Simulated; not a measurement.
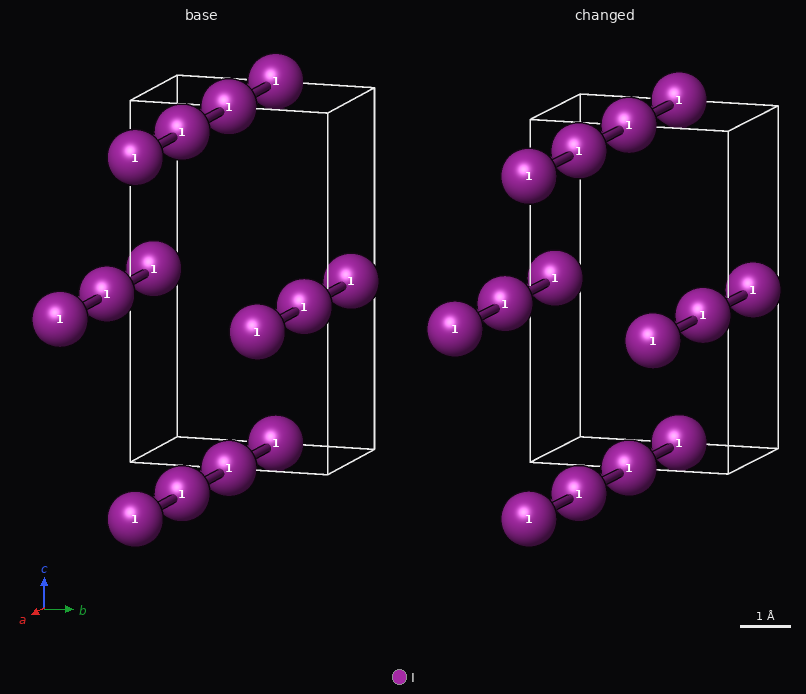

Left: a symmetric starting cell of I. Right: the same structure after one change, at the same scale. A ball-and-stick model of the conventional cell (2 times the calculation's cell), repeated 3 × 1 × 1 with one cell outlined, seen slightly off an axis. Lengths and directions refer to the drawn axes.

These are results of an electronic-structure code, DFT PBEsol, scalar-relativistic, plane waves, PAW, not measurements. Set-up: plane-wave cutoff 420 eV; k-point mesh 12 × 12 × 18; occupations gaussian; smearing width 0.1 eV; no spin polarisation.

Q: What distinguishes the right structure from the left one?

A: The cell is strained by +2.5 % along [2 −1 0], −1.8 % along [1 1 0], −5.2 % along c (volume −4.6 %), the atoms keeping their fractional coordinates. No relaxation follows. The starting cell wasn't computed here and needn't be at equilibrium, so the pressure needn't be due to the change alone.

Q: How do the computed properties respond?

A: The pressure is −0.5 GPa (not all of it need come from the change, since the unchanged cell can be under pressure at this level too). The principal stresses (compression positive) are −0.2 GPa along a, −1.3 GPa along b, none along the third axis. All forces vanish by symmetry. Near-neighbour distances before and after: I–I 2.880 → 2.912 Å. The space group stays C2/m (No. 12).

Limits of the set-up: an odd number of electrons was run without spin polarisation, which fails if the electron would localise.

Run time: the PBEsol single point behind this took 43 s on one thread (processor not recorded). The command was `dft run input.yaml --threads 1 --pin off --max-ram 1331MiB --backend cpu --events-out ev --progress --plain --runs-dir out`. The program was a development build.
